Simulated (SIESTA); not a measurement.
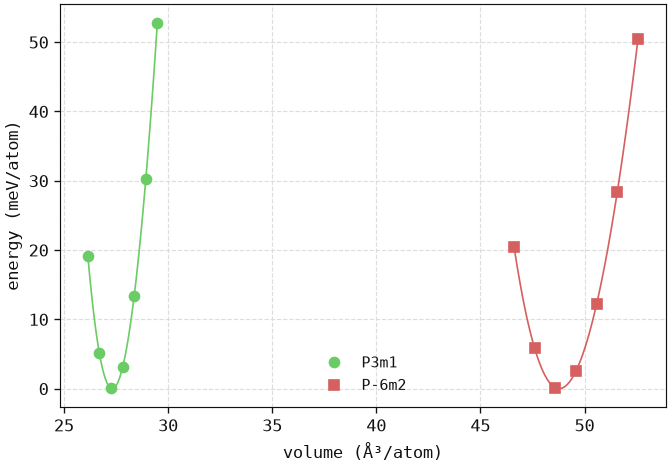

Energy against volume, with one curve for each structure, for WS₂. Each energy curve has its own zero, so the curves don't rank the structures.

Settings that differ: P3m1: k mesh 8×8×1; P-6m2: k mesh 10×10×2.

The fitted equilibrium volumes, smallest first, are P3m1 27.318, P-6m2 48.781 Å³/atom. The fitted bulk moduli, smallest first, are P-6m2 62.9, P3m1 113.0 GPa.

How it was computed, with SIESTA 5.4.2: DFT in numerical atomic orbitals with pseudopotentials, no spin polarisation; energies at scaled volumes of the given cell, shape and fractions fixed, counted from the fit's minimum, third-order Birch-Murnaghan fit. Level: LDA.

```json
{"setting": "occupations", "value": "Fermi–Dirac"}
{"setting": "smearing width", "value": "0.05 eV"}
{"setting": "potentials", "value": "PseudoDojo 0.4 standard, converted to PSML, two zetas on semicore shells"}
```

Keep in mind: mulliken charges mean little with such far-reaching orbitals; short basis over semicore shells; the atomic fractions, and in a volume scan the shape, are frozen while scaling, which makes layered, chain and framework solids too stiff.

Time and hardware: of two timed runs behind this (LDA equation of state; inputs of 3 to 9 atoms), the shorter needed 4.9 min of wall time and the longer 44 min, on one thread of Intel Xeon Platinum 8375C (Ice Lake) or Intel Xeon at 2.5 GHz (Skylake/Cascade Lake). The hosts were shared, so the times are rough.
